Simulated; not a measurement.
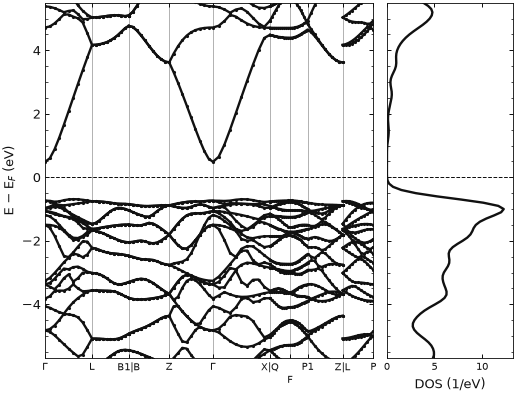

Band structure and density of states. Energies are counted from the Fermi level. The DOS curve is built from the levels of the k mesh with Gaussians 0.55 eV wide, which also blur the band edges; ripples of that width can come from the mesh.

Q: Which Bravais lattice do the labels of the path belong to?

A: A rhombohedral lattice: the path Γ–L–B1|B–Z–Γ–X|Q–F–P1–Z|L–P runs through the special points of its Brillouin zone.

Structure: corundum-type In₂O₃, space group R-3c (No. 167), 10 atoms in the primitive cell; a = 5.487 Å, c = 14.510 Å (hexagonal axes).

LDA, built-in PAW, no spin polarisation, no spin-orbit coupling, 6×6×6 k mesh, 420 eV cutoff, Fermi-Dirac smearing of 0.05 eV.

Q: Read off the fundamental gap and say whether it is direct.

A: The bands leave a gap. The gap along this path is 1.18 eV, from the valence-band top between Γ and L to the conduction-band bottom at Γ; the smallest direct gap, at Γ, is only slightly larger at 1.22 eV. At F the top valence band lies only 0.04 eV lower.

Q: How much do the top valence band and the lowest conduction band disperse along the path?

A: The top valence band spans 0.2 eV and the lowest conduction band 4.3 eV; the flat valence band points to heavy, poorly mobile holes.

Q: Where is the tallest peak of the filled states in the window?

A: Within the window shown, the tallest peak of the filled states lies 0.3 eV under the valence-band top, at about 12 states per eV and cell.

Q: What are the direct gaps at P1, P and F?

A: The direct gaps are 5.45 eV at P1, 5.45 eV at P and 5.13 eV at F.

The PAW data sets were made with another functional. LDA, GGA and most meta-GGA functionals understate gaps. The cell is at −3 GPa in this functional. The usual form of In2O3 is bixbyite. In reduced coordinates of the cell that was run, L is (0.5, 0, 0), B1 is (0.5, 0.238, −0.238), B is (0.762, 0.5, 0.238), Z is (0.5, 0.5, 0.5), X is (0.369, 0, −0.369), Q is (0.631, 0.369, 0), F is (0.5, 0.5, 0), P1 is (0.631, 0.631, 0.238) and P is (0.762, 0.369, 0.369).

Run time: the LDA band structure behind this (10 atoms in its input) took 19 s of wall time on 4 threads of Arm Neoverse V1. The command was `dft run input.yaml --threads 4 --pin off --max-ram 11264MiB --backend cpu --events-out ev --progress --plain --runs-dir out`. The host was shared, so the time is rough. The program was a development build.
